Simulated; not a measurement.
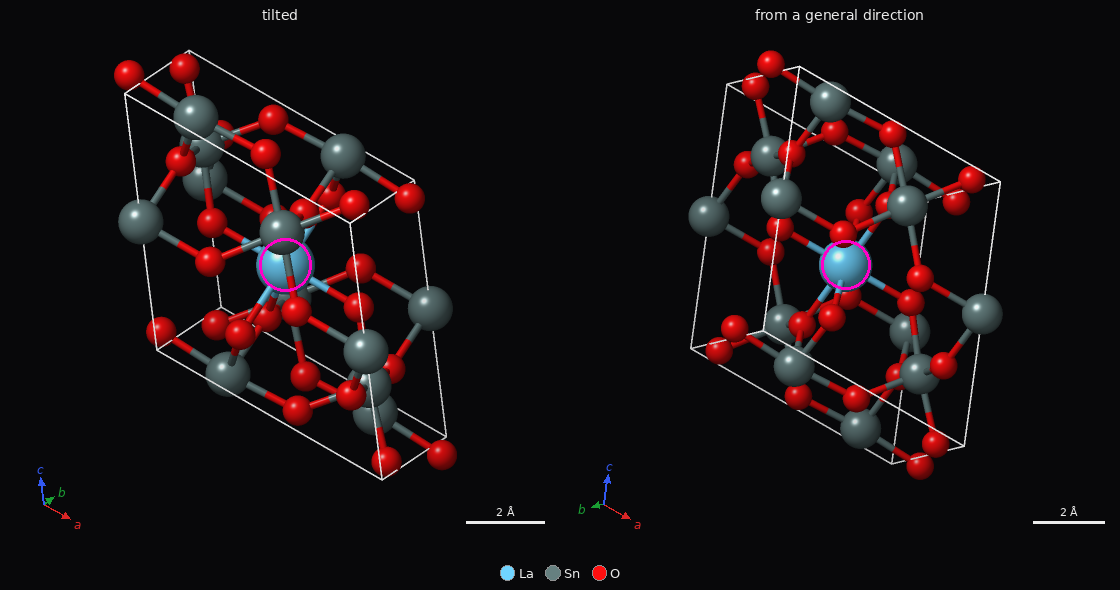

A ball-and-stick rendering, viewed slightly off an axis and from a general direction. The frame is the supercell; atoms at its boundary are shown with their periodic copies. The host is SnO$_{2}$, in a cell of 24 sites, and the cell is neutral. A ring marks the defect's site.

Where does the cell differ from the host, and how?

Lanthanum on a tin site (a substitutional impurity). It is bonded to six O in a distorted octahedral arrangement at about 2.2 to 2.3 Å.

The atoms were relaxed in the host's cell with the program, DFT PBEsol, scalar-relativistic, plane waves, PAW.

The PBEsol relaxation behind this (24 atoms in its input) took 71 s of wall time on 8 threads of Arm Neoverse V1, with a peak memory of 1.8 GiB. The machine was shared, so the time is rough. The program was a development build.
